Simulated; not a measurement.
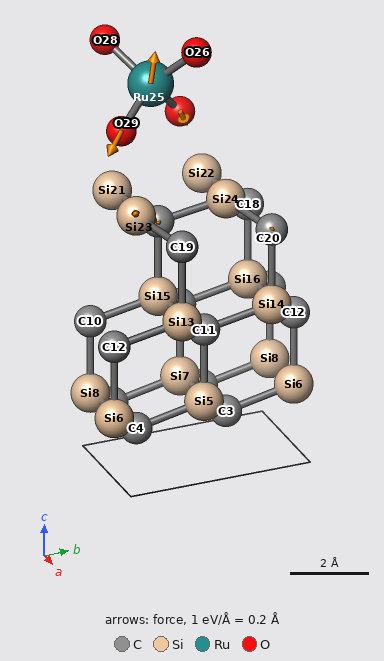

Starting geometry of a slab of composition Si₁₂RuC₁₂O₄ (cut from the F-43m phase) with the computed forces as orange arrows. Style: ball-and-stick. Shown: the cell of the calculation, outlined in the plane, without the vacuum (origin shifted), slightly off an axis.

Case: 1 RuO4 a cell, upright, over a hollow Si-C site. The slab is the (1 1 1) face of SiC with RuO4 on it. 12 atoms are held fixed.

Level of theory: DFT PBE+D3(BJ), scalar-relativistic, plane waves, PAW. (plane-wave cutoff 420 eV; k-point mesh 3 × 3 × 1; occupations gaussian; smearing width 0.05 eV; no spin polarisation; dipole correction; atoms relaxed in a fixed cell; force threshold 0.04 eV/Å; at most 100 steps)

Q: Is this structure relaxed? If not, where do the atoms go?

A: It isn't relaxed: the largest force vector, on the Ru atom, is 4.32 eV/Å. The final displacements have little in common with the starting forces (cosine between the two patterns 0.00). Over 21 accepted moves (22 points after the start) the energy falls by 7.254 eV per cell of the calculation. The largest force component goes from 4.3 to 0.02 eV/Å. 1 step only repeated the SCF at the same geometry. An O atom moves most: 2.38 Å at 20° to the normal (−c side). Largest moves by element: O 2.38 Å, Ru 0.57 Å, Si 0.21 Å, C 0.08 Å. The cell doesn't change. Near-neighbour distances that change, for instance: O–Si 4.090 → 1.634 Å, O–Si 2.674 → 1.633 Å, O–Si 2.276 → 1.634 Å, O–Ru 1.710 → 1.948 Å. New bonds form: O–Si (2.28 → 1.63 Å), O–Si (2.67 → 1.63 Å), O–Si (4.09 → 1.63 Å). Bond angles that change, for instance: O–Ru–O 109.5° → 92.3°, O–Ru–O 109.5° → 123.7°, Si–C–Si 106.3° → 98.6°. The run took 18 min on 2 threads of Arm Neoverse V1, on a shared host, peak memory 1.4 GiB.

Limits of the set-up: the periodic images lie only 6.1 Å apart, so the values are limited by the cell's size.
